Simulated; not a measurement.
# Se: what the fields show

```xyz
1
Lattice="2.7731 0.0000 0.0000 0.0000 2.7731 0.0000 0.0000 0.0000 2.7731" Properties=species:S:1:pos:R:3 pbc="T T T"
Se    0.0000    0.0000    0.0000
```

Space group Pm-3m; a cell that goes back to a database of computed crystals (as listed there, or changed since), not necessarily the ambient phase.

All numbers below come from an electronic-structure code, Kohn-Sham DFT of a periodic cell, LDA, built-in PAW.

The density is the valence pseudo-density of a PAW calculation; it isn't the true density close to the nuclei.

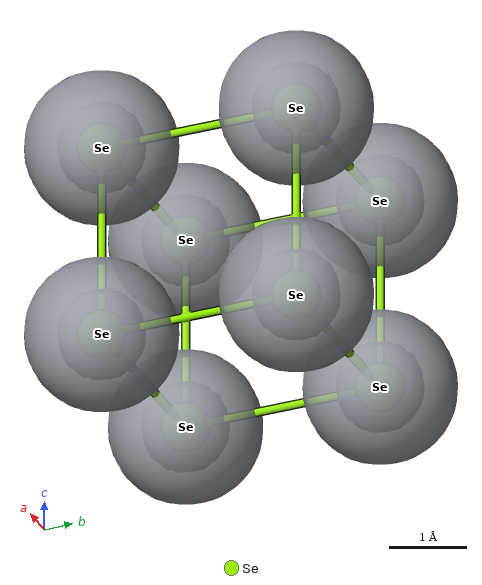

Figure 1. Isosurface of the ELF at 0.7 (grey), seen at an oblique angle. Core shells and regions of very low density are left out. Sticks mark near contacts.

### Where are the electrons localised?

At this value the surface marks out one region wrapped around Se (its valence shell), counted in one cell of 1 atoms. Any copies at cell faces, edges or corners count once. Profiles from the grid: Se–Se (2.77 Å): the ELF is about 0.45 at the midpoint.

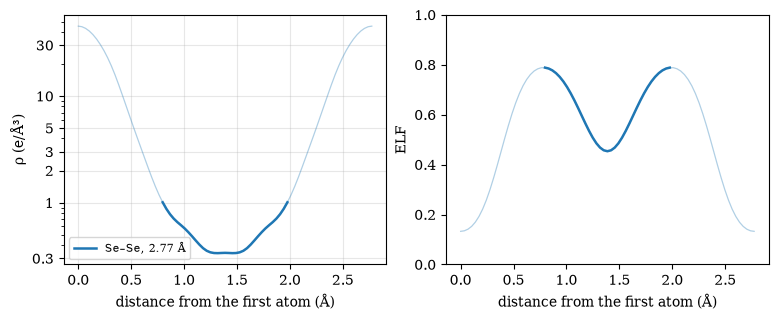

Figure 2. Valence electron density and ELF along straight lines between neighbouring atoms. Thin, pale parts lie inside the atomic spheres.

### What can be read from the curves?

Se–Se (2.77 Å): the density is about 0.34 e/Å³ at the midpoint; the ELF is about 0.45 at the midpoint.

### Does the calculation give a band gap?

It is gapless in this calculation (a metal or semimetal).

Timing: the LDA cell relaxation behind this needed 2.1 s of wall time on 2 threads of Arm Neoverse V1, with a peak memory of 0.27 GiB. Command: `dft run input.yaml --threads 2 --pin off --max-ram 5632MiB --backend cpu --events-out ev --progress --plain --runs-dir out`. The host was shared, and the program was a development build.
